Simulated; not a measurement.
# AlIr: a changed input and its effect

System: AlIr (Pm-3m, 2 atoms in the cell).
Method of the first run: DFT PBE, scalar-relativistic, plane waves, PAW, spin-polarised.

The structure comes from a database or a generator, so it may or may not be a known phase. Text and figures count atoms from 1; the logs count them from 0 in places.

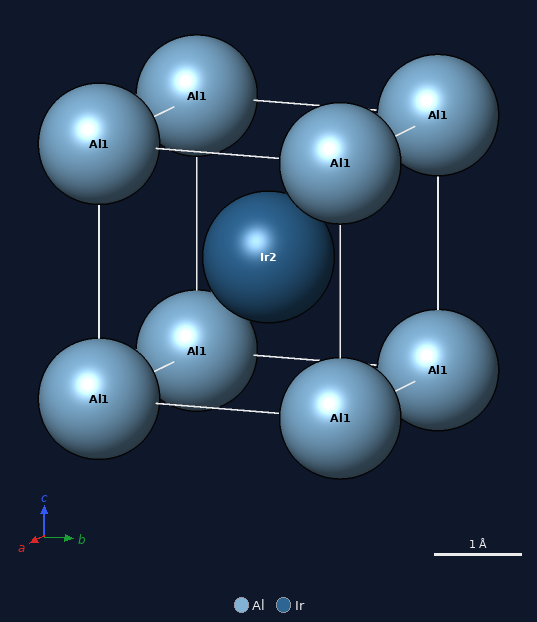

**Figure 1.** The structure (spheres-only view of the cell of the calculation, seen slightly off an axis; atoms are numbered from 1 in the order of the input).

**Input, the first run**
```yaml
crystal:
  lattice:
    - [3.0198705191, 0.0, 0.0]
    - [0.0, 3.0198705191, 0.0]
    - [0.0, 0.0, 3.0198705191]
  atoms:
    - { symbol: Al, position: [0.0, 0.0, 0.0] }
    - { symbol: Ir, position: [0.5, 0.5, 0.5], spin: 1.0 }
basis:
  ecutwfc: 420
kpoints:
  mp_grid: { grid: [6, 6, 6] }
hamiltonian:
  xc: pbe
scf:
  occupations: { method: gaussian, width: 0.1 }
  lower_state_search: "off"
output:
  forces: true
  stress: true
  eigenvalues: true
  populations: true
magnetization:
  spin_polarized: true
```

Command:
```bash
dft run input.yaml --threads 1 --pin off --max-ram 2560MiB --backend cpu --events-out ev --progress --plain --runs-dir out
```

Hardware: 1 thread of Intel Xeon @ 2.50GHz (Skylake/Cascade Lake), 189 GiB of memory available, shared host.

**Output, shortened to warnings, some set-up lines, iterations and results (the first run)**
```
WARN: the starting moments were not kept: the SCF closed with an absolute magnetisation of 6.5e-6 μB, where they sum to 1 μB in size (1 site). That is at most 0.1 of that sum. Measured as dr2_m measures the in/out step, that magnetisation stands 1.5e-11 eV from none, at or under the dr2_threshold of 1.0e-7 eV: it is no larger than a step whose dr2_m would equal this threshold. The system may hold …
Basis set: ecut = 420 eV, 515 PW (Γ), exchange–correlation on 48×48×48 points (8 copies of the dense FFT grid, shifted against one another)
Symmetry: 48 space group operations
k-points: 20 of 216
Initial density: superposition of atomic densities (chi_scale 0.1, normalization cell)
[...]
SCF iter   1: F=—  HF=-12474.650221 eV  |F-HF|=—  |Δ(HF+E_count)|=         —  Δρ=4.02e-2 (↑4.02e-2 ↓3.87e-2)  dr2=3.06e-1  dr2_m=2.93e-1  M=0.225 μB ∫|m|=0.292 μB  β_m=0.30  …
SCF iter   2: F=—  HF=-12474.660131 eV  |F-HF|=—  |Δ(HF+E_count)|=   9.91e-3  Δρ=3.04e-2 (↑3.04e-2 ↓2.95e-2)  dr2=2.04e-1  dr2_m=1.68e-1  M=0.180 μB ∫|m|=0.240 μB  β_m=0.30  …
SCF iter   3: F=—  HF=-12474.587711 eV  |F-HF|=—  |Δ(HF+E_count)|=   7.24e-2  Δρ=2.04e-2 (↑2.04e-2 ↓1.89e-2)  dr2=5.62e-3  dr2_m=9.44e-2  M=0.153 μB ∫|m|=0.197 μB  β_m=0.30  …
SCF iter   4: F=—  HF=-12474.598657 eV  |F-HF|=—  |Δ(HF+E_count)|=   1.09e-2  Δρ=1.54e-2 (↑1.52e-2 ↓1.54e-2)  dr2=2.19e-3  dr2_m=5.70e-2  M=0.118 μB ∫|m|=0.158 μB  β_m=0.30  …
SCF iter   5: F=—  HF=-12474.604780 eV  |F-HF|=—  |Δ(HF+E_count)|=   6.12e-3  Δρ=1.17e-2 (↑1.17e-2 ↓1.15e-2)  dr2=3.99e-5  dr2_m=3.37e-2  M=0.098 μB ∫|m|=0.129 μB  β_m=0.30  …
[... 5 lines ...]
SCF iter  11: F=—  HF=-12474.618064 eV  |F-HF|=—  |Δ(HF+E_count)|=   6.13e-5  Δρ=2.64e-4 (↑2.24e-4 ↓2.64e-4)  dr2=1.47e-6  dr2_m=1.49e-5  M=0.005 μB ∫|m|=0.007 μB  β_m=0.85  …
SCF iter  12: F=—  HF=-12474.618090 eV  |F-HF|=—  |Δ(HF+E_count)|=   2.53e-5  Δρ=4.09e-5 (↑3.33e-5 ↓4.09e-5)  dr2=6.14e-8  dr2_m=3.42e-7  M=0.001 μB ∫|m|=0.001 μB  β_m=0.92  …
SCF iter  13: F=-12474.618090 eV  HF=-12474.618090 eV  |F-HF|=2.81e-9  |Δ(HF+E_count)|=   5.38e-7  Δρ=3.67e-6 (↑3.25e-6 ↓3.67e-6)  dr2=1.95e-10  dr2_m=2.99e-9  M=0.000 μB …
SCF iter  14: F=-12474.618090 eV  HF=-12474.618090 eV  |F-HF|=1.46e-11  |Δ(HF+E_count)|=   5.75e-9  Δρ=2.49e-7 (↑2.39e-7 ↓2.49e-7)  dr2=4.55e-12  dr2_m=1.37e-11  M=0.000 μB …
SCF 1 converged in 14 iterations: F = -12474.618090 eV  dr2 = 4.55e-12
SCF converged after 14 iterations
Magnetization: 0.0000 μB (10.0000 up, 10.0000 down)
Absolute magnetization: 0.0000 μB (∫|ρ↑−ρ↓|, with the PAW one-centre terms)
Spin contamination: 0.0000 ħ² per cell (⟨S²⟩ above its minimum at these occupations)
Per-site moments (μB) at R_I (Å): [(-4.279141561470185e-7, 1.0788048915931236), (4.324494882879011e-6, 1.0788048915931236)]
Free energy (F): -12474.618090 eV
Harris-Foulkes:  -12474.618090 eV  (|F-HF|=1.46e-11)
Internal energy: -12474.611313 eV  (E = F + TS)
E sigma→0 (E₀):  -12474.614702 eV
Entropy (-TS):   -0.006777 eV (-3.388 meV/atom)
Fermi energy:    18.527460 eV
--- Per-component energies (eV) ---
  E_band       = -169.189476
  E_kinetic    = 651.413903
  E_local      = -1658.125403  (includes V_loc(G=0)·N_el)
  E_nonlocal   = 82.377615
  E_hartree    = 661.589555
  E_xc         = -309.811037
  E_vxc        = -331.835802  (∫ρ·V_xc dr)
  E_paw        = -9691.205300  (= ΣΔE_a)
  E_vpaw       = -236.198953  (= ΣTr[D̂ρ^β])
  E_aug_tail   = 0.000061  (compensation charges beyond the density's cutoff)
  E_ewald      = -2210.850707
  E_smearing   = -0.006777  (= −TS)
  E_closure    = -0.000000  (closes the sum)
  Σ components = -12474.618090   (vs F -12474.618090, Δ=0.00e0)
--- Forces (eV/Å), atoms counted from 1 ---
  atom   1  Al    -0.00000000     0.00000000     0.00000000
  atom   2  Ir     0.00000000    -0.00000000    -0.00000000
  max |Σ_I F_I| component: 3.52e-29 eV/Å
--- Stress (GPa, compression-positive) ---
       -0.098492       0.000000       0.000000
        0.000000      -0.098492       0.000000
       -0.000000       0.000000      -0.098492
  P = ⅓ Tr σ = -0.0985 GPa (-0.985 kbar)
--- Löwdin populations: 2 sites ---
  site symbol       q [e]    m [muB]
     0     Al      3.0916    -0.0000
     1     Ir     16.7409     0.0000
  spilling = 0.008375 (of n_electrons = 20.000000)
```

The input of the second run differs as follows (lines with − go, lines with + come):
```diff
-    - [3.0198705191, 0.0, 0.0]
-    - [0.0, 3.0198705191, 0.0]
-    - [0.0, 0.0, 3.0198705191]
+    - [2.99455476, 0.0, 0.0]
+    - [0.0, 2.99455476, 0.0]
+    - [0.0, 0.0, 2.99455476]
-    - { symbol: Ir, position: [0.5, 0.5, 0.5], spin: 1.0 }
+    - { symbol: Ir, position: [0.5, 0.5, 0.5] }
-  populations: true
-magnetization:
-  spin_polarized: true
```

Predict how the results change.

With the same functional and potentials, the second run lies 6.0 meV per atom higher. The pressure goes from −0.10 to 5.89 GPa. The volume per atom goes from 13.77 to 13.43 Å³. The SCF takes 6 iterations against 14. On the same kind of shared host the second run took about 0.52 times as long. The two runs start from different initial densities, which also moves the count.

**Output, shortened to warnings, some set-up lines, iterations and results (the second run)**
```
Basis set: ecut = 420 eV, 515 PW (Γ), exchange–correlation on 48×48×48 points (8 copies of the dense FFT grid, shifted against one another)
Symmetry: 48 space group operations
k-points: 20 of 216
Initial density: superposition of atomic densities (neutral atoms: chi_scale 0, normalization atom), corrected by the library's trained network
[...]
SCF iter   1: F=—  HF=-12474.605735 eV  |F-HF|=—  |Δ(HF+E_count)|=         —  Δρ=2.89e-3  dr2=2.32e-3  ethr=1.77e-3  ⟨swp⟩=4.5  Hψ=1326  notcnv=0
SCF iter   2: F=—  HF=-12474.605941 eV  |F-HF|=—  |Δ(HF+E_count)|=   2.06e-4  Δρ=1.11e-3  dr2=2.03e-4  ethr=1.16e-5  ⟨swp⟩=2.4  Hψ=556  notcnv=0
SCF iter   3: F=—  HF=-12474.606009 eV  |F-HF|=—  |Δ(HF+E_count)|=   6.80e-5  Δρ=2.75e-4  dr2=6.26e-6  ethr=1.01e-6  ⟨swp⟩=2.5  Hψ=382  notcnv=0
SCF iter   4: F=—  HF=-12474.606000 eV  |F-HF|=—  |Δ(HF+E_count)|=   8.96e-6  Δρ=2.38e-5  dr2=9.17e-8  ethr=3.13e-8  ⟨swp⟩=2.2  Hψ=384  notcnv=0
SCF iter   5: F=-12474.606000 eV  HF=-12474.606000 eV  |F-HF|=8.19e-11  |Δ(HF+E_count)|=   2.33e-8  Δρ=2.36e-6  dr2=4.47e-10  ethr=4.58e-10  ⟨swp⟩=2.7  Hψ=441  notcnv=0
SCF iter   6: F=-12474.606000 eV  HF=-12474.606000 eV  |F-HF|=3.64e-12  |Δ(HF+E_count)|=  1.44e-10  Δρ=2.13e-7  dr2=3.16e-12  ethr=2.24e-12  ⟨swp⟩=1.3  Hψ=860  notcnv=0
SCF 1 converged in 6 iterations: F = -12474.606000 eV  dr2 = 3.16e-12
SCF converged after 6 iterations
Free energy (F): -12474.606000 eV
Harris-Foulkes:  -12474.606000 eV  (|F-HF|=3.64e-12)
Internal energy: -12474.599474 eV  (E = F + TS)
E sigma→0 (E₀):  -12474.602737 eV
Entropy (-TS):   -0.006526 eV (-3.263 meV/atom)
Fermi energy:    19.110126 eV
--- Per-component energies (eV) ---
  E_band       = -159.908812
  E_kinetic    = 652.820391
  E_local      = -1631.016384  (includes V_loc(G=0)·N_el)
  E_nonlocal   = 82.516980
  E_hartree    = 652.361252
  E_xc         = -310.387846
  E_vxc        = -332.599890  (∫ρ·V_xc dr)
  E_paw        = -9691.352842  (= ΣΔE_a)
  E_vpaw       = -236.352494  (= ΣTr[D̂ρ^β])
  E_aug_tail   = 0.000060  (compensation charges beyond the density's cutoff)
  E_ewald      = -2229.541086
  E_smearing   = -0.006526  (= −TS)
  E_closure    = 0.000000  (closes the sum)
  Σ components = -12474.606000   (vs F -12474.606000, Δ=0.00e0)
--- Forces (eV/Å), atoms counted from 1 ---
  atom   1  Al    -0.00000000     0.00000000     0.00000000
  atom   2  Ir     0.00000000     0.00000000     0.00000000
  max |Σ_I F_I| component: 1.39e-29 eV/Å
--- Stress (GPa, compression-positive) ---
        5.885524       0.000000       0.000000
       -0.000000       5.885524       0.000000
        0.000000       0.000000       5.885524
  P = ⅓ Tr σ = 5.8855 GPa (58.855 kbar)
```

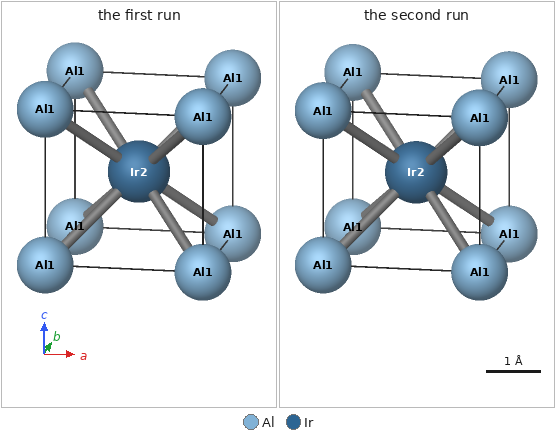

**Figure 2.** The two input geometries at one scale (ball-and-stick view of the cell of the calculation, seen slightly off an axis). No atom moves by more than 0.005 Å relative to the cell. The drawn cell changes as follows: a = b = c 3.020 → 2.995 Å (−0.8 %); the volume changes by −2.5 %. Among the contacts that change: Al1–Ir2 2.615 → 2.593 Å.

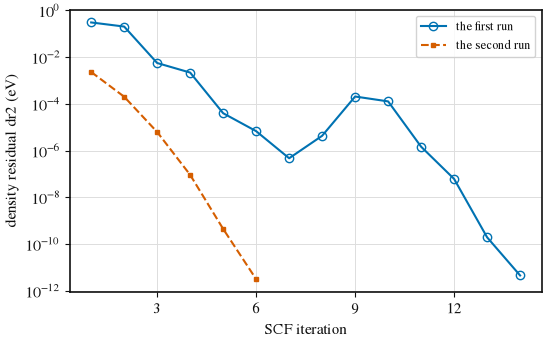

**Figure 3.** Convergence of the two runs: density residual dr2 against the SCF iteration. The first run takes 14 iterations in all, and the second run takes 6.

**The two runs side by side**

| quantity | the first run | the second run |
| --- | --- | --- |
| outcome | converged | converged |
| free energy per atom (eV) | −6237.3090 | −6237.3030 |
| energy per atom, smearing taken to zero (eV) | −6237.3074 | −6237.3014 |
| gap on the mesh (eV) | 0.00 | 0.00 |
| net moment of the cell (μB) | 0.00 | – |
| absolute moment of the cell (μB) | 0.00 | – |
| pressure (GPa) | −0.10 | 5.89 |
| volume per atom (Å³) | 13.77 | 13.43 |
| largest force (eV/Å) | 0.000 | 0.000 |
| SCF iterations | 14 | 6 |
| irreducible k-points | 20 | 20 |
| plane waves at Γ | 515 | 515 |
| wall time (shared host) | 6 s | 3.1 s |

For both runs: Spin–orbit coupling is left out, which matters for Ir. For the first run: Warnings: starting moments were lost or changed. For the second run: The cell is under a pressure of 5.9 GPa at this level, so it is not at its volume of zero pressure.
